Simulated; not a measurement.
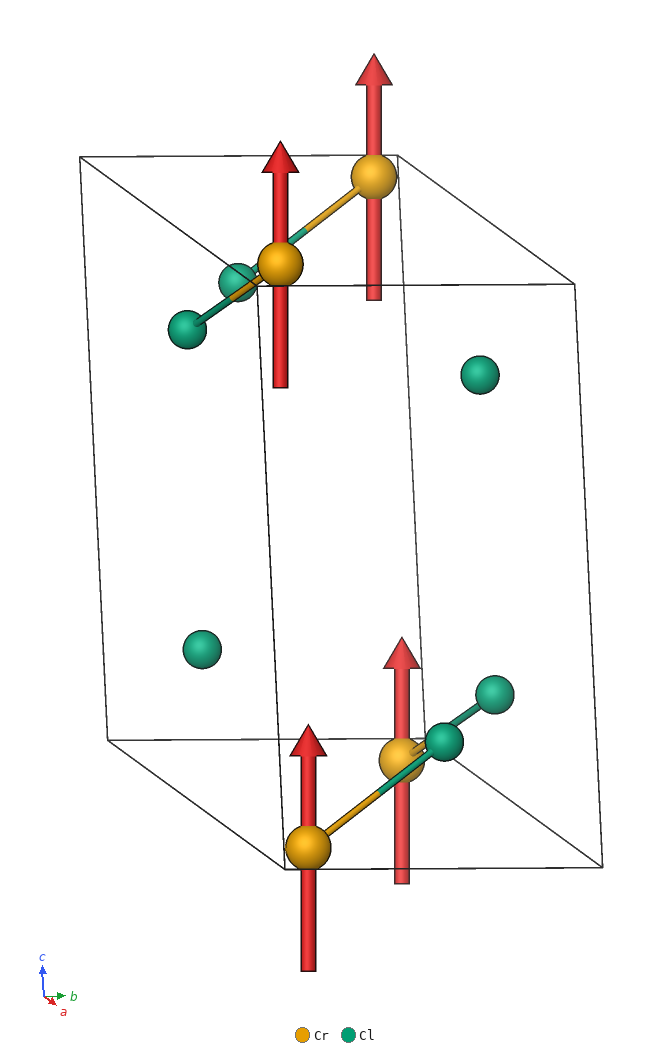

The image is a ball-and-stick drawing of a crystal, viewed slightly off an axis. The wireframe shows the simulation cell. Arrows are the site magnetic moments above 0.25 μB (those induced on non-metal atoms are left out); longer means larger, and red and blue are up and down (without spin-orbit coupling the axis itself is arbitrary).

This is the state reached for CrCl3. Run with DFT PBE, scalar-relativistic, plane waves, PAW and these settings: a cutoff energy of 420 eV, k-grid 6×6×6, Gaussian smearing of 0.02 eV, collinear spins.

### What order do the moments form, and how large are they?

Ferromagnetic (within this cell). Site moments: 2 Cr +2.7 μB. The net spin moment of the whole cell is 6.0 μB, including what lies between the atoms and on sites without an arrow.

Its origin is a structure listed in the Materials Project. The geometry was optimised with the program, DFT PBE, scalar-relativistic, plane waves, PAW.

Cost: the PBE cell relaxation behind this (8 atoms in its input) took 13 min of wall time on 4 threads of AMD EPYC 7R43 (Zen 3), with a peak memory of 1.8 GiB. The host was shared, and the program was a development build.
